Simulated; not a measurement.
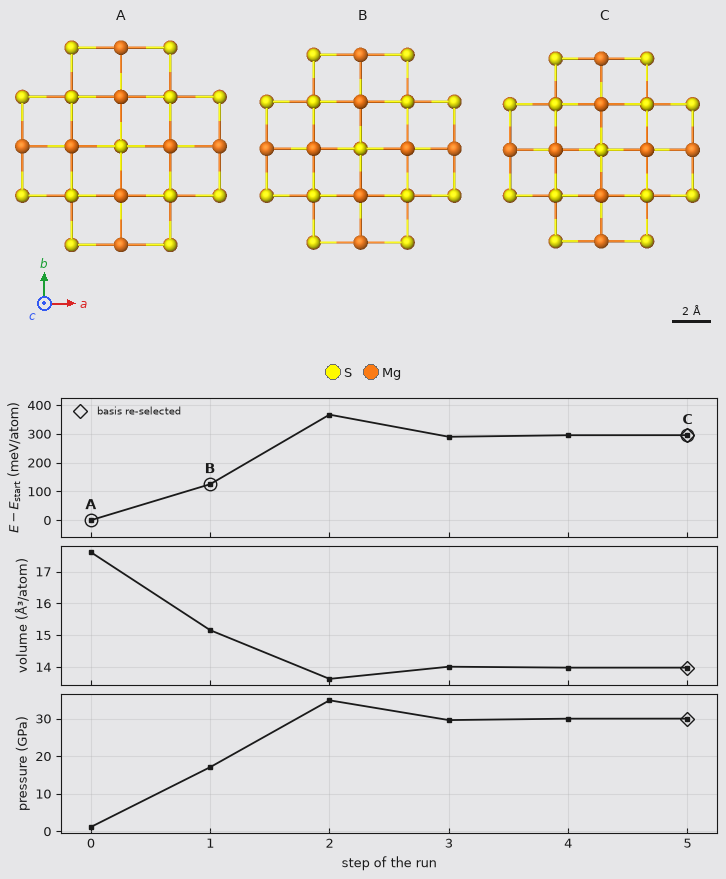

Frames of a relaxation of crystalline MgS (set up in Fm-3m), marked on the history of the run. Style: ball-and-stick. Shown: the conventional cell (4 times the calculation's cell), along the c axis. Lengths and directions refer to the drawn axes.

The run lets cell and atoms move.

These are results of Kohn-Sham DFT of a periodic cell, PBE, built-in PAW, not measurements.

The input:
```yaml
crystal:
  lattice:
    - [0.0, 2.60165, 2.60165]
    - [2.60165, 0.0, 2.60165]
    - [2.60165, 2.60165, 0.0]
  atoms:
    - { symbol: S, position: [0.5, 0.5, 0.5] }
    - { symbol: Mg, position: [0.0, 0.0, 0.0] }
hamiltonian:
  xc: pbe
  pseudopotentials: { kind: paw }
kpoints:
  mp_grid: { grid: [9, 9, 9] }
scf:
  occupations: { method: fermi_dirac, width: 0.05 }
output:
  forces: true
  stress: true
  eigenvalues: true
  write_density: true
  write_potential: true
  elf: true
  volumetric_format: npy
relax:
  f_tol: 0.01
  max_steps: 40
  cell: { stress_tol: 0.05, p_target: 30.0 }
```

Run as
```bash
dft run input.yaml --threads 2 --pin off --max-ram 5632MiB --backend cpu --events-out ev --progress --plain --runs-dir out
```

What happens along the run?

The atoms keep their places relative to the cell (all moves are under 0.005 Å). The drawn cell changes as follows: a = b = c 5.203 → 4.818 Å (−7.4 %); the volume changes by −20.6 %. Among the contacts that change: Mg–S 2.602 → 2.409 Å. The space group stays Fm-3m (No. 225). Over 4 accepted moves (5 points after the start) the energy rises by 296 meV per atom. With the target pressure of 30 GPa, the enthalpy E + pV changes by −384 meV per atom. All forces vanish by symmetry, so only the cell relaxes. The pressure goes from 1.16 to 30.00 GPa. The SCF was repeated once at an unchanged geometry on a basis and grid sized afresh for the cell, which shifted the energy by 0.2 meV per atom at most. The run took 3 s on 2 threads of Arm Neoverse V2 (shared host), peak memory 0.29 GiB. Energy changes below include the shifts from bases selected anew. From step 0 to 1: volume −13.9 %, energy +125 meV per atom. From step 1 to 5: volume −7.8 %, energy +170 meV per atom.
